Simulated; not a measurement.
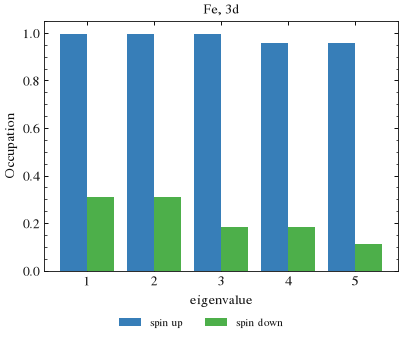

Write a caption with the findings.

Eigenvalues of the local occupation matrix of the d shell (Löwdin-orthogonalised atomic projectors). System: FeAgO₂, space group R-3m, 8 atoms in the cell, FeAgO2 type. Method: DFT PBEsol+U, scalar-relativistic, plane waves, PAW, Ueff = 2 eV on Fe atom 1 d; Ueff = 2 eV on Fe atom 5 d, spin-polarised, 7×7×7 k mesh, Gaussian smearing of 0.05 eV.

Counting eigenvalues over 0.6 as filled, Fe has 5 filled d states (d⁵), 5 up and 0 down, high spin; the eigenvalues sum to 6.0. The small eigenvalues come from mixing with neighbours' orbitals.

Start of the run: ferromagnetic start, free, natural orbitals of the symmetric run filled by rank. Such runs often end in metastable states, so this need not be the lowest one.

Run time: the run behind this (8 atoms in its input) needed 20 s of wall time on 4 threads of Arm Neoverse V2, with a peak memory of 0.83 GiB. The host was shared, and the program was a development build.
